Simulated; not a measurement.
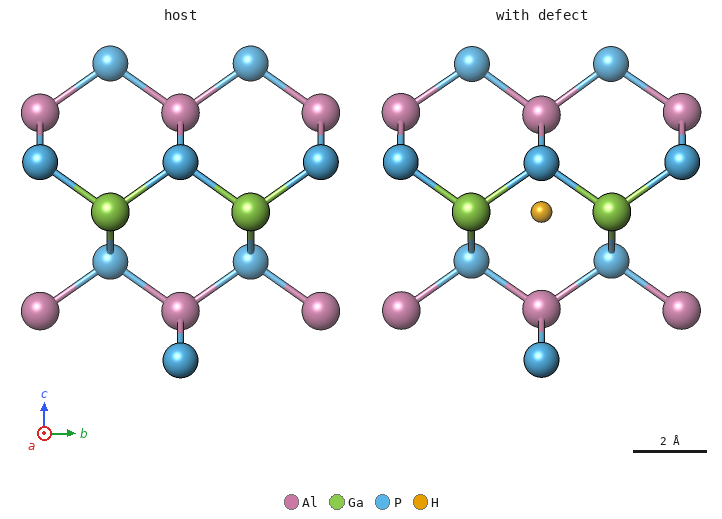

Left: perfect AlGaP2. Right: the same region with one point defect, after relaxing the atoms in a supercell of 32 sites. A ball-and-stick model of the atoms within 5.4 Å of one point, in a slice 5.0 Å thick across the line of sight, seen along the a axis.

Level of theory: DFT PBE, scalar-relativistic, plane waves, PAW. (plane-wave cutoff 420 eV; k-point mesh 2 × 2 × 2; occupations gaussian; smearing width 0.01 eV; mesh shifted by (0.5, 0.5, 0.5); no spin polarisation) The cell is small and the k-mesh coarse, so the numbers are rough. A uniform background neutralises the charged cell. The axes drawn are those of the host's conventional cell.

Which defect is it?

Answer. An extra hydrogen atom is put between the host's atoms (an interstitial).

The charge state of the cell is −1.

How does the lattice respond?

Answer. The H atom starts with 4 P at 2.39 Å, 2 Al at 2.75 Å, 4 Ga at 2.75 Å around its place and ends with 4 P at 2.37 Å, 2 Al at 2.69 Å, 4 Ga at 2.76 Å. Of the host's atoms, an aluminium atom moves furthest from its site, by 0.06 Å.

Wall time of the runs, where recorded: PBE single point (32 atoms), 7.1 s; PBE relaxation (33 atoms), 39 s. They ran on 4 threads of Arm Neoverse V2. This isn't a like-for-like benchmark. The machines were shared, so the times are rough. The program was a development build.
